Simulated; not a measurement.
## Single-point calculation, with input and output: GdTl (part 2 of 2)

GdTl (Pm-3m, 2 atoms in the cell); DFT, PBE, PAW with the program's default frozen-core files, scalar-relativistic, spin-polarised; cutoff 420 eV, 8×8×8 k-mesh, Fermi–Dirac smearing of 0.08 eV, collinear spins. The structure derives from a Materials Project entry. It belongs to a series of runs on one base structure; here: no U, PAW files.

Geometry of the input (Å; fractional positions):
```
3.8136  0.0000  0.0000
0.0000  3.8136  0.0000
0.0000  0.0000  3.8136
Gd 0.0000  0.0000  0.0000
Tl 0.5000  0.5000  0.5000
```

**File occupations.tsv, continued**
```
# labels = run-group-symmetrised matrices
# epsilon = 2.000000e-2 provisional = true under_converged = false
# stabiliser = 48/96 closed max_defect = 4.143889e-15 tolerance = 4.242641e-3
# site 0 Gd l=3_4F: orbit=0, site group Oh (m-3m), |G|=48, z=[0.000000, 0.000000, 1.000000], x=[1.000000, 0.000000, 0.000000], rep=spin
0	Gd	3_4F	up	0	0.998297	0	z3	0.1429	x3	0.1429	T1u	T1u	0.4286	-	-
0	Gd	3_4F	up	1	0.998920	0	z3	0.1429	x3	0.1429	T1u	T1u	0.4286	-	-
0	Gd	3_4F	up	2	0.998920	0	z3	0.1429	x3	0.1429	T1u	T1u	0.4286	-	-
0	Gd	3_4F	up	3	0.998920	0	z3	0.1429	x3	0.1429	T1u	T1u	0.4286	-	-
0	Gd	3_4F	up	4	0.999732	0	z3	0.1429	x3	0.1429	T1u	T1u	0.4286	-	-
0	Gd	3_4F	up	5	0.999732	0	z3	0.1429	x3	0.1429	T1u	T1u	0.4286	-	-
0	Gd	3_4F	up	6	0.999732	0	z3	0.1429	x3	0.1429	T1u	T1u	0.4286	-	-
# Tr n = 6.994255
0	Gd	3_4F	dn	0	0.014004	0	z3	0.1667	x3	0.1667	T1u	T1u	0.5000	-	-
0	Gd	3_4F	dn	1	0.014004	0	z3	0.1667	x3	0.1667	T1u	T1u	0.5000	-	-
0	Gd	3_4F	dn	2	0.014004	0	z3	0.1667	x3	0.1667	T1u	T1u	0.5000	-	-
0	Gd	3_4F	dn	3	0.028761	0	z3	0.1667	x3	0.1667	T1u	T1u	0.5000	-	-
0	Gd	3_4F	dn	4	0.028761	0	z3	0.1667	x3	0.1667	T1u	T1u	0.5000	-	-
0	Gd	3_4F	dn	5	0.028761	0	z3	0.1667	x3	0.1667	T1u	T1u	0.5000	-	-
0	Gd	3_4F	dn	6	0.062749	1	xyz	1.0000	xyz	1.0000	A2u	A2u	1.0000	-	-
# Tr n = 0.191045
```

**File populations.tsv**
```
# site	symbol	l	j	q_up	q_dn
# orbitals = lowdin
# n_electrons = 31.000000
# spilling = 0.001091
# projection_atom_Gd: [Kr 4d10] 4f7 5s2 5p6 5d1 6s2
0	Gd	0_5S	-	0.973400	0.977225
0	Gd	0_6S	-	0.209232	0.182344
0	Gd	1_5P	-	2.985178	2.975610
0	Gd	2_5D	-	1.251546	0.785308
0	Gd	3_4F	-	6.994255	0.191045
1	Tl	0_6S	-	0.669809	0.691738
1	Tl	1_6P	-	1.053765	1.095285
1	Tl	2_5D	-	4.967296	4.963130
```

**File rho_z.tsv**
```
# z_ang	rho[e/angstrom^3]	rho_spin[e/angstrom^3]
# format = dft-planar-average/11
# lattice	3.813564850	0.000000000	0.000000000
# lattice	0.000000000	3.813564850	0.000000000
# lattice	0.000000000	0.000000000	3.813564850
# sites	2
# site	64	0.000000000	0.000000000	0.000000000
# site	81	1.906782425	1.906782425	1.906782425
0.000000	1.098525e0	6.348339e-1
0.141243	1.041510e0	5.713672e-1
0.282486	8.863489e-1	4.150968e-1
0.423729	6.794734e-1	2.419539e-1
0.564973	4.821445e-1	1.143528e-1
0.706216	3.390832e-1	4.735982e-2
0.847459	2.624895e-1	2.081130e-2
0.988702	2.439724e-1	1.115187e-2
1.129945	2.733230e-1	6.850001e-3
1.271188	3.440713e-1	4.650443e-3
1.412431	4.472080e-1	3.514048e-3
1.553675	5.671046e-1	2.943174e-3
1.694918	6.794755e-1	2.769775e-3
1.836161	7.502773e-1	2.805018e-3
1.977404	7.502773e-1	2.805018e-3
2.118647	6.794755e-1	2.769775e-3
2.259890	5.671046e-1	2.943174e-3
2.401133	4.472080e-1	3.514048e-3
2.542377	3.440713e-1	4.650443e-3
2.683620	2.733230e-1	6.850001e-3
2.824863	2.439724e-1	1.115187e-2
2.966106	2.624895e-1	2.081130e-2
3.107349	3.390832e-1	4.735982e-2
3.248592	4.821445e-1	1.143528e-1
3.389835	6.794734e-1	2.419539e-1
3.531079	8.863489e-1	4.150968e-1
3.672322	1.041510e0	5.713672e-1
```

**File v_z.tsv**
```
# z_ang	v_es[eV]	v_tot_up[eV]	v_tot_dn[eV]
# format = dft-planar-average/11
# xc	pbe
# density_cutoff_ev	1680
# datasets	Gd=:simpson_from_first_knot:soft	Tl=:simpson_from_first_knot:soft
# lattice	3.813564850	0.000000000	0.000000000
# lattice	0.000000000	3.813564850	0.000000000
# lattice	0.000000000	0.000000000	3.813564850
# sites	2
# site	64	0.000000000	0.000000000	0.000000000
# site	81	1.906782425	1.906782425	1.906782425
0.000000	3.469460e0	-8.201320e0	-7.436613e0
0.141243	3.694613e0	-7.883799e0	-7.154005e0
0.282486	4.337242e0	-6.970952e0	-6.331724e0
0.423729	5.315152e0	-5.580453e0	-5.057887e0
0.564973	6.536831e0	-3.874735e0	-3.468851e0
0.706216	7.861690e0	-2.097193e0	-1.797409e0
0.847459	9.025081e0	-6.256754e-1	-4.179895e-1
0.988702	9.537403e0	-2.701811e-2	1.084918e-1
1.129945	9.066709e0	-6.707440e-1	-5.780243e-1
1.271188	7.975152e0	-2.171259e0	-2.090733e0
1.412431	6.853116e0	-3.845685e0	-3.739517e0
1.553675	5.997226e0	-5.233037e0	-5.090302e0
1.694918	5.470090e0	-6.118096e0	-5.979524e0
1.836161	5.232308e0	-6.526103e0	-6.404462e0
1.977404	5.232308e0	-6.526103e0	-6.404462e0
2.118647	5.470090e0	-6.118096e0	-5.979524e0
2.259890	5.997226e0	-5.233037e0	-5.090302e0
2.401133	6.853116e0	-3.845685e0	-3.739517e0
2.542377	7.975152e0	-2.171259e0	-2.090733e0
2.683620	9.066709e0	-6.707440e-1	-5.780243e-1
2.824863	9.537403e0	-2.701811e-2	1.084918e-1
2.966106	9.025081e0	-6.256754e-1	-4.179895e-1
3.107349	7.861690e0	-2.097193e0	-1.797409e0
3.248592	6.536831e0	-3.874735e0	-3.468851e0
3.389835	5.315152e0	-5.580453e0	-5.057887e0
3.531079	4.337242e0	-6.970952e0	-6.331724e0
3.672322	3.694613e0	-7.883799e0	-7.154005e0
```

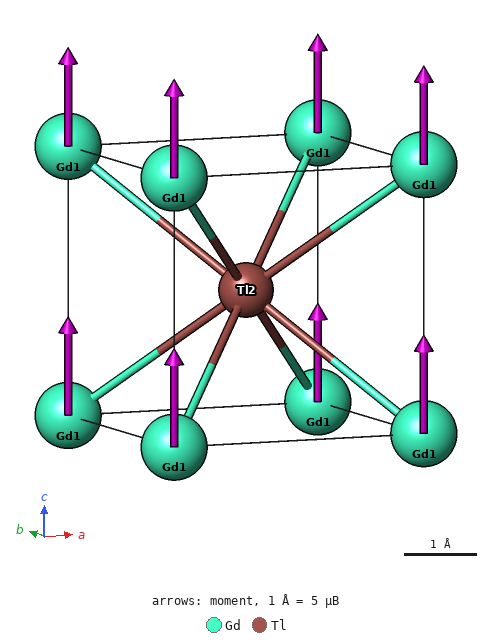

*Magnetic moments of the sites as pink arrows (ball-and-stick view of the cell of the calculation, seen slightly off an axis; atoms are numbered from 1 in the order of the input); small moments hardly show. The run is collinear, so the axis drawn is arbitrary.*

Site moments: Gd1 (7.07 μB). They are counted near the atoms and needn't add up to the moment of the cell.

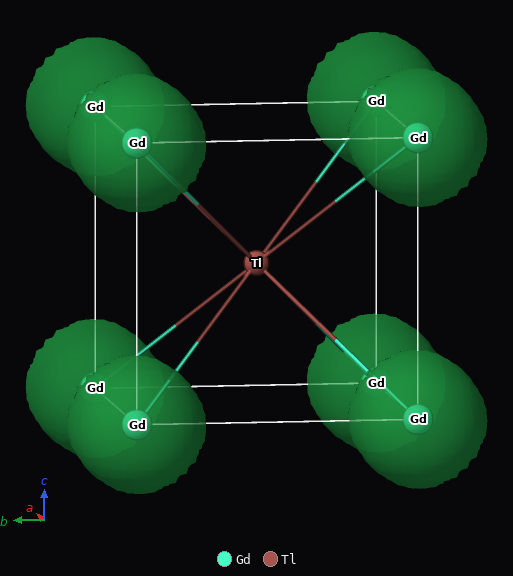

*Isosurfaces of the spin density at +0.2 (green) and −0.2 e/Å³ (red), seen at an oblique angle. Sticks mark near contacts. The outline is the cell set on symmetry axes.*

The cell of the calculation (2 atoms) carries 7.2 μB net. Only one sign reaches the isovalue. The fields are those of the smooth PAW valence density.

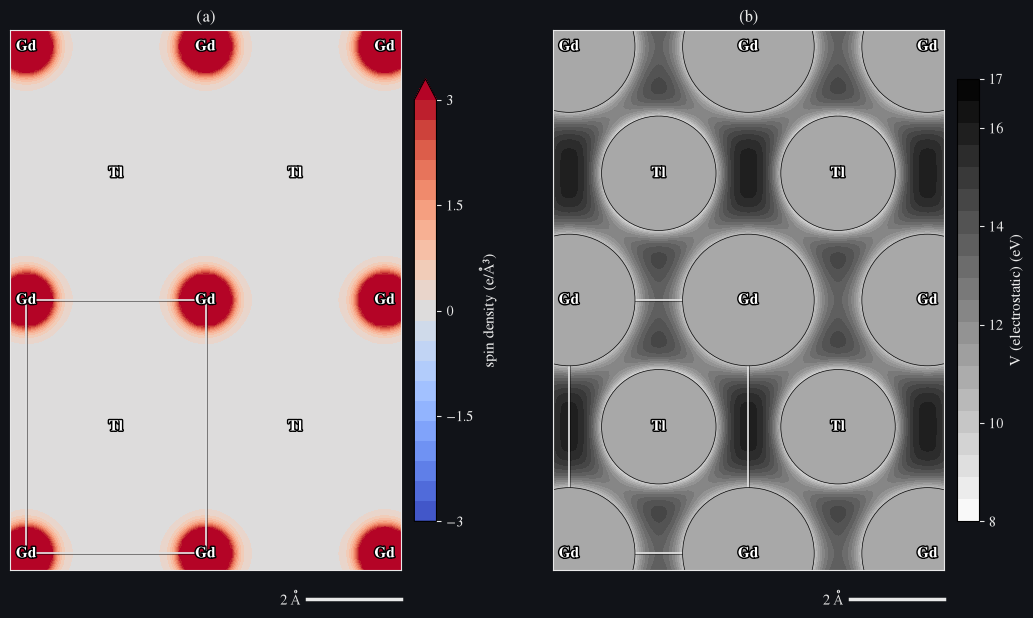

*(a) spin density; (b) electrostatic potential (local pseudopotential plus Hartree) felt by an electron on the (011) plane of the conventional cell. Grey discs, where drawn, cover atomic cores.*

Atoms in the plane: Gd and Tl. The cell of the calculation (2 atoms) carries 7.2 μB net. Outside the cores the potential energy rises away from the atoms and is highest about 1.9 Å from the nearest atoms; outside the discs it spans about 7 eV, and its zero is arbitrary.

**Results in brief**

| quantity | value |
| --- | --- |
| outcome | converged |
| space group (tolerance 0.01 Å) | Pm-3m (221) |
| electrons treated | 31 |
| free energy | −20777.1713 eV |
| Fermi energy | 13.193 eV |
| net moment of the cell | 7.24 μB |
| integrated absolute moment | 7.32 μB |
| pressure | 1.58 GPa |
| largest force (length of the vector) | under 0.001 eV/Å |
| hardware | 1 thread of Arm Neoverse V2, 24 GiB of memory available, shared host |
| wall time | 9 s |
| peak memory | 0.41 GiB |

**Remarks**

Spin–orbit coupling is left out, which matters for Tl.
